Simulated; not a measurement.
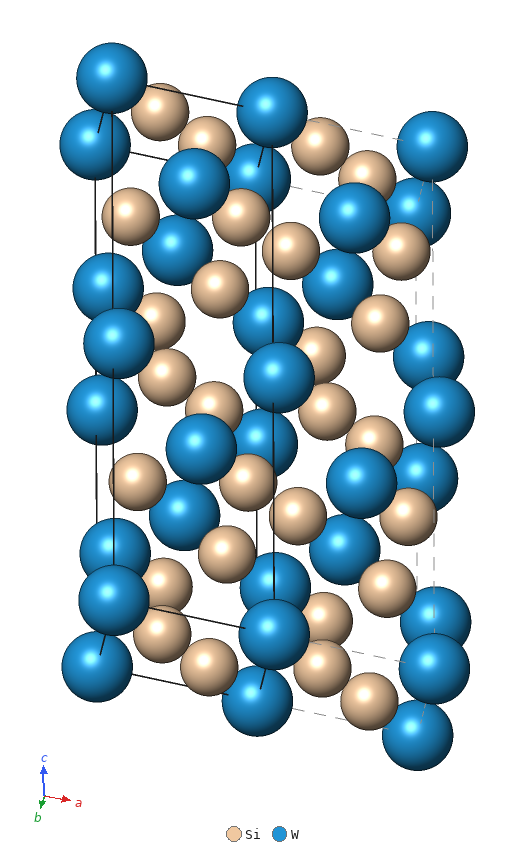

Spheres-only representation of a periodic structure, projected from a general direction. The solid frame is a single unit cell within a 2×1×1 block.

Si2W, a = 4.58 Å, b = 4.58 Å, c = 13.22 Å, α = 87.52°, β = 87.52°, γ = 60.00°.

Level of theory and settings: DFT PBEsol, scalar-relativistic, plane waves, PAW, plane-wave cutoff 420 eV, a 10×10×3 k-point grid, Gaussian smearing of 0.15 eV, no spin polarisation.

Question: What does the calculation say: metal or gapped?

Answer: No gap: in this calculation bands cross the Fermi level.

Question: What pressure does the calculation give for this cell?

Answer: The computed pressure is 1.3 GPa (compressed: it would expand). The stress isn't hydrostatic: its largest component is 4.7 GPa in size.

The structure was taken from a structure listed in the Materials Project. The cell was then strained or its atoms displaced on purpose. It went into a calculation with the program.

At this level of theory the run's own cell isn't at rest (forces up to 2.9 eV/Å), so its distances can differ from those at equilibrium, the more so the softer the solid.

Time and hardware: the PBEsol single point behind this (18 atoms in its input) took 38 s (wall time) on 2 threads of AMD EPYC 9R45 (Zen 5), with a peak memory of 2.1 GiB. Launch command: `dft run input.yaml --threads 2 --pin off --max-ram 5120MiB --backend cpu --events-out ev --progress --plain --runs-dir out`. The host was shared with other jobs. The program was a development build.
